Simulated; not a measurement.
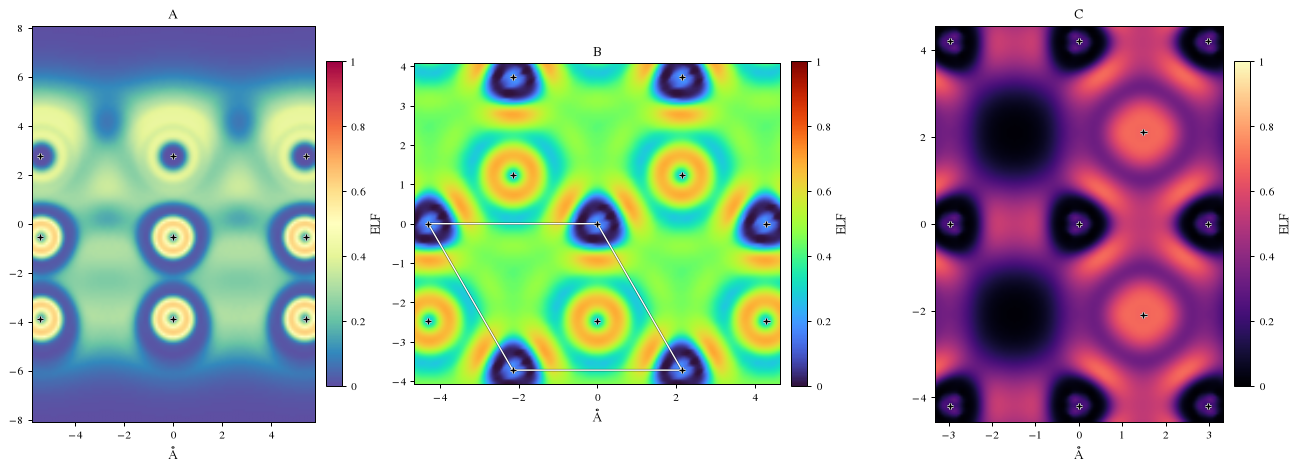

The electron localisation function of 3 systems, each on a plane through atoms (crosses mark nuclei in the plane).

Method: DFT PBE, scalar-relativistic, plane waves, PAW.

System 1: Al₂Pt, the (101) plane of the conventional cell. Space group Fm-3m.

```
Al Pt
1.0
     5.94641    0.00000    0.00000
     0.00000    5.94641    0.00000
     0.00000    0.00000    5.94641
Al Pt
8 4
Direct
  0.25000 0.25000 0.25000
  0.75000 0.75000 0.25000
  0.75000 0.25000 0.75000
  0.25000 0.75000 0.75000
  0.75000 0.25000 0.25000
  0.25000 0.75000 0.25000
  0.25000 0.25000 0.75000
  0.75000 0.75000 0.75000
  0.00000 0.00000 0.00000
  0.50000 0.50000 0.00000
  0.50000 0.00000 0.50000
  0.00000 0.50000 0.50000
```

System 2: Al₃Ir, the (001) plane of the conventional cell. Space group P6₃/mmc; a structure from a database of computed crystals, not necessarily the ambient phase; computed without spin polarisation.

```xyz
8
Lattice="-4.2975 0.0000 0.0000 2.1488 0.0000 -3.7218 0.0000 -7.7954 0.0000" Properties=species:S:1:pos:R:3 pbc="T T T"
Al    0.0000   -1.9488    0.0000
Al    0.0000   -5.8465    0.0000
Al    0.0000   -4.5131   -2.4812
Al   -2.1488   -0.6154   -1.2406
Al   -2.1488   -3.2823   -1.2406
Al    0.0000   -7.1800   -2.4812
Ir    0.0000   -1.9488   -2.4812
Ir   -2.1488   -5.8465   -1.2406
```

System 3: NaTl (slab), the (010) plane of the calculation cell, a cut from vacuum to vacuum. Changed on purpose from its base cell (repeats removed: 1); not relaxed (largest force 0.3 eV/Å).

```yaml
crystal:
  lattice:
    - [5.42942, 0.00000, 0.00000]
    - [-2.71471, 4.70201, 0.00000]
    - [0.00000, 0.00000, 22.75793]
  atoms:
    - { symbol: Na, position: [0.33333, 0.66667, 0.32956] }
    - { symbol: Tl, position: [0.00000, 0.00000, 0.37825] }
    - { symbol: Tl, position: [0.66667, 0.33333, 0.42695] }
    - { symbol: Na, position: [0.33333, 0.66667, 0.47565] }
    - { symbol: Na, position: [0.00000, 0.00000, 0.52435] }
    - { symbol: Tl, position: [0.66667, 0.33333, 0.57305] }
    - { symbol: Tl, position: [0.33333, 0.66667, 0.62175] }
    - { symbol: Na, position: [0.00000, 0.00000, 0.67044] }
```

Which map belongs to which system?

Panel A is system 3, NaTl: the plane holds Na and Tl. Na–Na (3.32 Å): the ELF is about 0.10 at the midpoint (no localised pair shows between them). Panel B is system 2, Al₃Ir: the plane holds Al and Ir. Al–Ir (2.48 Å): the ELF is about 0.50 at the midpoint. Panel C is system 1, Al₂Pt: the plane holds Al and Pt. Al–Pt (2.57 Å): the ELF is about 0.50 at the midpoint.

Wall times: PBE single point (2 runs, 8 atoms), 3.9 s each on 4 threads; PBE cell relaxation (3 atoms), 6.5 s on 2 threads. They ran on various AMD EPYC and Intel Xeon processors. Launch command of the longest: `dft run input.yaml --threads 2 --pin off --max-ram 5632MiB --backend cpu --events-out ev --progress --plain --runs-dir out`. This isn't a like-for-like benchmark. The hosts were shared, so the times are rough. The program was a development build.
